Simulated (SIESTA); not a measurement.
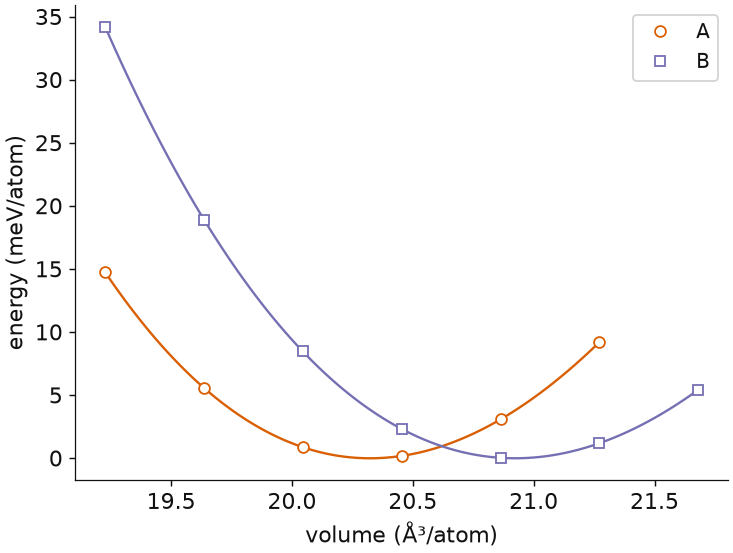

The figure compares two calculations of the energy against volume, each curve from its own zero. The first is for Ge, space group P4_32_12 (No. 96).

The cell holds 12 atoms.

Calculation (SIESTA 5.4.2): DFT in numerical atomic orbitals with pseudopotentials, no spin polarisation; energies at scaled volumes of the given cell, shape and fractions fixed, counted from the fit's minimum, third-order Birch-Murnaghan fit. Level: LDA.

```tsv
setting	value
k mesh	4×4×3
occupations	Fermi–Dirac
smearing width	0.05 eV
potentials	PseudoDojo 0.4 standard, converted to PSML, two zetas on semicore shells
program settings	basis DZP, mesh cutoff 800 Ry
```

In the second, the level changes from LDA to PBEsol.

Q: Which of A and B is the second calculation, and what did the change do?

A: B. The equilibrium volume rises from 20.32 to 20.92 Å³/atom (+3.0 %) and the bulk modulus falls from 72.3 to 67.8 GPa (−6.2 %).

For both, limits of the calculation: mulliken charges of long orbitals; the atomic fractions, and in a volume scan the shape, are frozen while scaling, which makes layered, chain and framework solids too stiff.

V0 and the bulk modulus come from third-order Birch–Murnaghan fits.

Wall-clock times with 12 atoms in the input: LDA single point (6 runs), 5.8 to 6.4 min each; PBEsol single point (7 runs), 6.9 to 7.7 min each; LDA equation of state, 37 min; PBEsol equation of state, 51 min. They ran on one thread of Arm Neoverse V1 or Arm Neoverse V2. This isn't a like-for-like benchmark. The hosts were shared with other jobs, which can slow a run.
